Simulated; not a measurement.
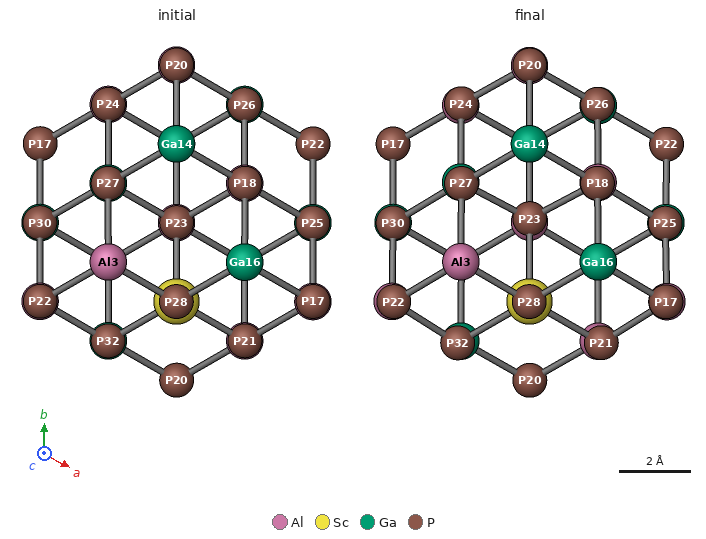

The structure of a defect cell of composition ScAl₈Ga₇P₁₆ (coarse preliminary run) before (left) and after (right) a relaxation, at one scale.

The picture is a ball-and-stick view of the atoms within 5.8 Å of the atom that moves most (axes of the cell of the calculation), seen along the c axis.

Case: Sc on a Ga site (a), charge +0, atoms relaxed at the host's cell.

Computed with DFT PBE, scalar-relativistic, plane waves, PAW. (plane-wave cutoff 420 eV; k-point mesh 1 × 1 × 1; occupations gaussian; smearing width 0.01 eV; no spin polarisation; atoms relaxed in a fixed cell; force threshold 0.025 eV/Å; at most 45 steps)

Q: Describe what moved and what it gained.

A: The largest moves, 0.12 Å, are those of P atoms. By element the largest moves are P 0.12 Å, Ga 0.03 Å, Al 0.03 Å. Sc stays in place. The cell stays as it was. Near-neighbour distances that change, for instance: P–Sc 2.388 → 2.508 Å, Al–P 2.381 → 2.364 Å, Ga–P 2.388 → 2.381 Å. Among the angles between lasting bonds that change: P–Ga–P 109.3° → 106.6°, P–Al–P 109.3° → 106.8°, Sc–P–Ga 109.3° → 106.9°. The energy falls by 0.335 eV per cell of the calculation in 2 geometry steps. Largest force component: 1.1 eV/Å at the start, 0.009 eV/Å at the end. Cost: 14 s on 4 threads of Arm Neoverse N1, on a shared host, peak memory 0.73 GiB.
